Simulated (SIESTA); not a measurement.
# CoO: 7 runs along one coordinate

System: CoO (R3m, 2 atoms in the cell).
Method: Kohn-Sham DFT of a periodic cell, PBEsol, PseudoDojo 0.4 standard, converted to PSML, spin-polarised (SIESTA 5.4.2).

The 7 runs differ only in the geometry, by an even scaling of the cell at fixed fractional positions. The structure derives from a Materials Project entry.

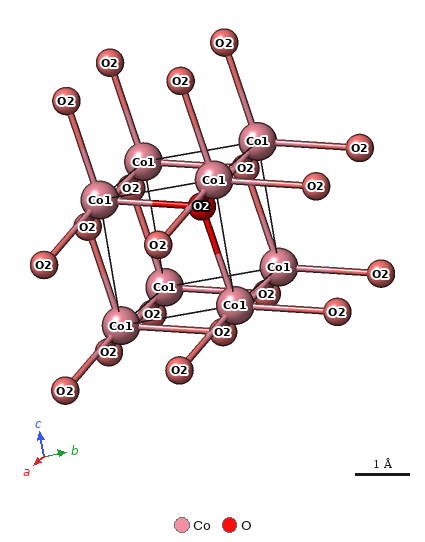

Figure 1. The structure of run 4 (ball-and-stick view of the cell of the calculation, seen slightly off an axis; neighbours outside the cell are drawn fainter; atoms are numbered from 1 in the order of the input). An atom can appear more than once, as a periodic image.

## Input of run 4
```
SystemName                      CoO
SystemLabel                     CoO
NumberOfSpecies                 2
NumberOfAtoms                   2
%block ChemicalSpeciesLabel
  1  27 Co
  2   8 O
%endblock ChemicalSpeciesLabel

LatticeConstant                 1.0 Ang
%block LatticeVectors
     1.6022198417     0.9250420569     2.5664708903
    -1.6022198417     0.9250420569     2.5664708903
     0.0000000000    -1.8500841138     2.5664708903
%endblock LatticeVectors
AtomicCoordinatesFormat         Fractional
%block AtomicCoordinatesAndAtomicSpecies
     0.9989783200     0.9989783200     0.9989783200  1  Co
     0.7510210300     0.7510210300     0.7510210300  2  O
%endblock AtomicCoordinatesAndAtomicSpecies

%block kgrid.MonkhorstPack
    8   0   0  0.0
    0   8   0  0.0
    0   0   8  0.0
%endblock kgrid.MonkhorstPack
XC.Functional                   GGA
XC.Authors                      PBEsol
PAO.BasisSize                   DZP
PAO.EnergyShift                 0.003 Ry
Mesh.Cutoff                     800 Ry
Spin                            polarized
%block DM.InitSpin
    1   2.000
    2   0.000
%endblock DM.InitSpin
OccupationFunction              FD
ElectronicTemperature           0.05 eV
MaxSCFIterations                200
SCF.MustConverge                false
SCF.Mixer.Method                Pulay
SCF.Mixer.Weight                0.1
SCF.Mixer.History               10
SCF.DM.Tolerance                5.0e-05
SCF.H.Tolerance                 1.0e-03 eV
WriteForces                     true
Charge.Mulliken                 end
%block PAO.Basis
  Co 5
  n=3 0 2
    2.527 0.000
  n=4 0 2
    7.312 0.000
  n=3 1 2
    2.827 0.000
  n=4 1 1
    7.312
  n=3 2 2
    4.649 0.000
%endblock PAO.Basis
```

Command:
```bash
siesta CoO.fdf > CoO.out 2>&1
```

Run 6 differs from it as follows:
```diff
-     1.6022198417     0.9250420569     2.5664708903
-    -1.6022198417     0.9250420569     2.5664708903
-     0.0000000000    -1.8500841138     2.5664708903
+     1.6233040996     0.9372150589     2.6002441171
+    -1.6233040996     0.9372150589     2.6002441171
+     0.0000000000    -1.8744301178     2.6002441171
```

## Results, with one run withheld

| run | volume per atom (Å³) | free energy per atom, from the lowest run given (meV) | pressure (GPa) |
| --- | --- | --- | --- |
| 1 | 10.727 | 0.00 | −0.12 |
| 2 | 10.955 | 1.46 | −1.93 |
| 3 | 11.183 | 5.59 | −3.94 |
| 4 | 11.411 | 12.89 | −6.33 |
| 5 | 11.640 | 23.61 | −8.63 |
| 6 | 11.868 | ? | ? |
| 7 | 12.096 | 53.94 | −12.61 |

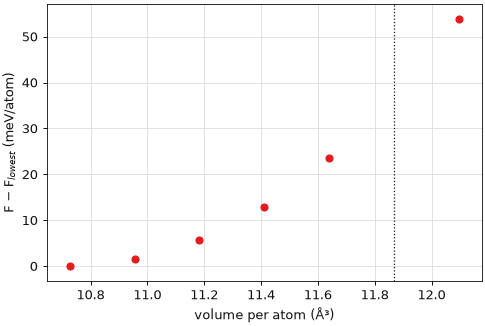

Figure 2. Free energy per atom of the runs given; the dotted line marks run 6.

Fit the runs given and predict run 6.

A cubic polynomial in V^(−2/3) (the Birch–Murnaghan form), fitted to the 6 runs given, misses them by at most 0.10 meV per atom. With x = V^(−2/3) − 0.19834 Å⁻², it reads F = 9.7139 − 2881.1 x + 2.3775e+05 x² − 3.3792e+06 x³ (meV per atom). At run 6 it gives 37.16 meV per atom, and the run itself gives 37.37. The slope of the fit gives a pressure −dF/dV of −10.70 GPa there, and the run prints −10.65 GPa. The fit has its minimum at 10.735 Å³ per atom, where V d²F/dV² gives 92.6 GPa. Cell shape and fractional positions are held, so this is the stiffness under even scaling; the relaxed bulk modulus wasn't computed.

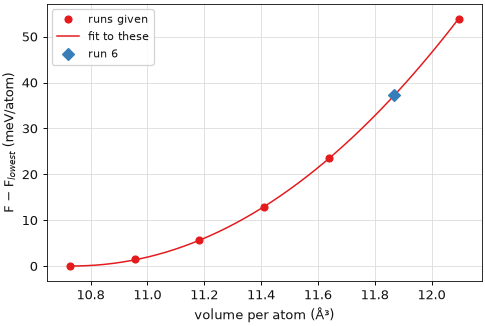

Figure 3. The fit and the withheld run.

## Some lines of the output (run 6)
```
[...]
outcell: Cell volume (Ang**3)        :     23.7358
stepf: Fermi-Dirac step function
siesta: Etot    =     -4600.398547
siesta: FreeEng =     -4600.427636
        iscf     Eharris(eV)        E_KS(eV)     FreeEng(eV)     dDmax    Ef(eV) dHmax(eV)
siesta: E_KS(eV) =            -4605.5717
siesta: E_KS - E_eggbox =     -4605.5717
siesta: Etot    =     -4605.571684
siesta: FreeEng =     -4605.590529
siesta:         Fermi =      -4.745184
siesta: Cell volume =         23.735835 Ang**3
    Orbital volume contribution        =           1.106208 eV
```

Notes: Points of doubt noted for this run: mulliken charges of long orbitals. With a small basis of atomic orbitals these values can differ much from converged plane-wave results.

Timing: 7 timed runs behind this (PBEsol single point; inputs of 2 atoms) needed 48 to 64 s of wall time each (median 56 s), on one thread of Arm Neoverse V2. The hosts were shared with other jobs.
